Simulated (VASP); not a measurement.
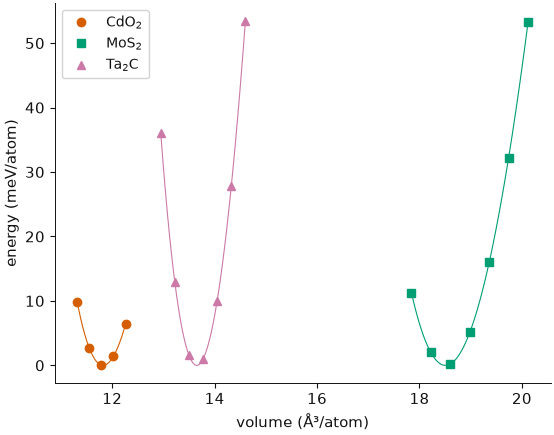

Calculation (VASP 6.6.1): plane-wave DFT, no spin polarisation; energies at scaled volumes of the given cell, shape and fractions fixed, counted from the fit's minimum, third-order Birch-Murnaghan fit. Level: PBEsol.

occupations Fermi–Dirac; smearing width 0.05 eV; potentials VASP PAW PBE potentials, recommended; wave cutoff 520 eV.

Figure. Energy against volume, with one curve for each compound, for CdO₂, MoS₂ and Ta₂C (all in space group P-3m1 (No. 164)).

Settings that differ: CdO2: k mesh 8×8×6; MoS2: k mesh 9×9×4; Ta2C: k mesh 10×10×6.

The fitted equilibrium volumes, smallest first, are CdO₂ 11.821, Ta₂C 13.651, MoS₂ 18.508 Å³/atom. The fitted bulk moduli, smallest first, are CdO₂ 134.4, MoS₂ 141.4, Ta₂C 291.3 GPa.

Caveats: the atomic fractions, and in a volume scan the shape, are frozen while scaling, which makes layered, chain and framework solids too stiff.

Run times: 22 timed runs behind this (inputs of 3 atoms) took 20 s to 4 min of wall time each (median 32 s), on one MPI rank of Intel Xeon 6975P-C (Granite Rapids) or Intel Xeon Platinum 8488C (Sapphire Rapids). The hosts were shared with other jobs.
